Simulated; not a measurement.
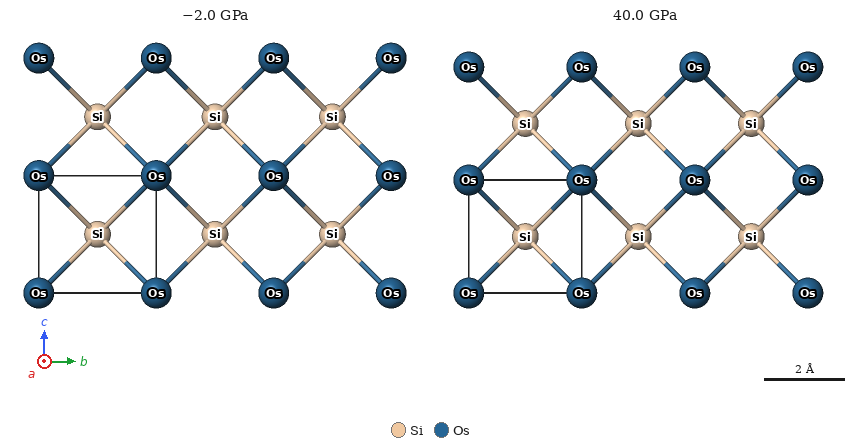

Crystalline SiOs (set up in Pm-3m), relaxed (cell and atoms) at several target pressures. The picture shows the first and the last member. A ball-and-stick model of the cell of the calculation, repeated 1 × 3 × 2 with one cell outlined, seen along the a axis.

Computed with an electronic-structure code: DFT PBE, scalar-relativistic, plane waves, PAW. Set-up: plane-wave cutoff 420 eV; k-point mesh 14 × 14 × 14; occupations gaussian; smearing width 0.1 eV; no spin polarisation; cell and atoms relaxed; force threshold 0.008 eV/Å.

| pressure (GPa) | volume (Å³/atom) | a (Å) |
| --- | --- | --- |
| −2.0 | 13.043 | 2.966 |
| 0.0 | 12.948 | 2.959 |
| 2.0 | ? | ? |
| 5.0 | 12.730 | 2.942 |
| 10.0 | 12.537 | 2.927 |
| 20.0 | 12.185 | 2.899 |
| 40.0 | 11.619 | 2.854 |

One row is withheld. What does the calculation give there?

Murnaghan's form V = V₀(1 + B′P/B₀)^(−1/B′), with V₀ = 12.948 Å³ from the row at zero pressure, fits the other rows with B₀ = 286 GPa and B′ = 4.54 (largest miss 0.003 Å³). At 2.0 GPa it gives 12.948 × (1 + 4.54 × 2.0/286)^(−1/4.54) = 12.859 Å³ per atom. The calculation gives 12.861 Å³/atom (a = 2.952 Å). The estimate is 0.002 Å³/atom too low. From the first member to the last: Os–Os 2.966 → 2.854 Å, Os–Si 2.568 → 2.471 Å.

The whole series:

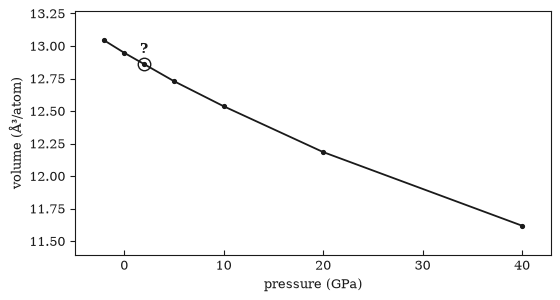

Timing: 7 of the runs behind this (inputs of 2 atoms) took 3 to 7.1 s of wall time each (median 5.5 s), on one thread (processor not recorded). Among them: PBE cell relaxation, 7.1 s. Launch command: `dft run input.yaml --threads 1 --pin off --max-ram 1331MiB --backend cpu --events-out ev --progress --plain --runs-dir out`. The program was a development build.
